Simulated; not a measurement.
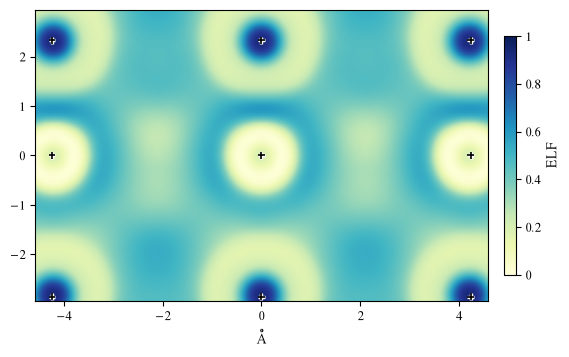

The ELF on a plane through atoms (crosses mark nuclei in the plane).

Theory: DFT PBEsol, scalar-relativistic, plane waves, PAW.

Candidates:
A. MnGa$_{4}$, a = 5.51 Å, b = 5.51 Å, c = 5.51 Å, α = 90.00°, β = 90.00°, γ = 90.00°. Space group Im-3m; a structure from a database of computed crystals, not necessarily the ambient phase; spin-polarised.
B. AlCu, a = 4.24 Å, b = 4.24 Å, c = 5.19 Å, α = 90.00°, β = 90.00°, γ = 120.00°. Space group R3m; a structure from a database of computed crystals, not necessarily the ambient phase; changed on purpose from its base cell (all Cu atoms moved +0.263 Å, as atom 2 towards its neighbour atom 1 (Al) at 2.596 A); not relaxed (largest force 1.2 eV/Å); computed without spin polarisation.

### Which candidate gave the map?

Candidate B: AlCu on the (010) plane of the conventional cell, which holds Al and Cu. Al–Cu (2.33 Å): the ELF is about 0.45 at the midpoint.

Timing: of two timed runs behind this (inputs of 2 to 5 atoms), the shorter took 9 s of wall time and the longer 1.9 min, on one thread of Intel Xeon 6975P-C (Granite Rapids) or Intel Xeon Platinum 8488C (Sapphire Rapids). The hosts were shared with other jobs. The program was a development build.
